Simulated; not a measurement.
System: TiAl (space group P4/mmm).

Method: plane-wave DFT, no spin polarisation; energies at scaled volumes of the given cell, shape and fractions fixed, counted from the fit's minimum, third-order Birch-Murnaghan fit. All runs: no spin polarisation.

- k mesh: 9×9×7
- occupations: Fermi–Dirac
- smearing width: 0.05 eV
- potentials: built-in PAW

Settings that differ: PBE: density cutoff 1680 eV, wave cutoff 420 eV; r2SCAN: density cutoff 2000 eV, wave cutoff 500 eV.

Predict the energy against volume, with one curve for each functional. The cases: PBE; r2SCAN.

The fitted equilibrium volumes, smallest first, are r2SCAN 16.067, PBE 16.244 Å³/atom. The fitted bulk moduli, smallest first, are PBE 113.6, r2SCAN 121.4 GPa.

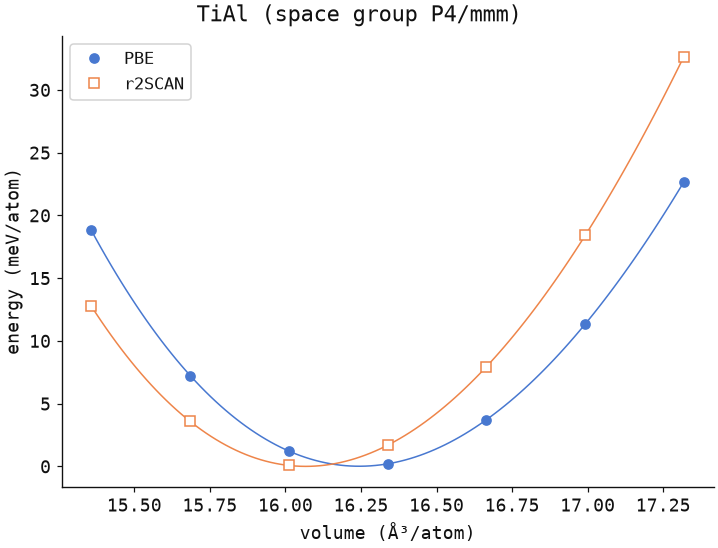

Keep in mind: the atomic fractions, and in a volume scan the shape, are frozen while scaling, which makes layered, chain and framework solids too stiff.

Cost: 16 timed runs behind this (inputs of 2 atoms) took 1 to 22 s of wall time each (median 2.4 s), on 2 threads of Intel Xeon Platinum 8259CL (Skylake/Cascade Lake). The hosts were shared with other jobs. The program was a development build.
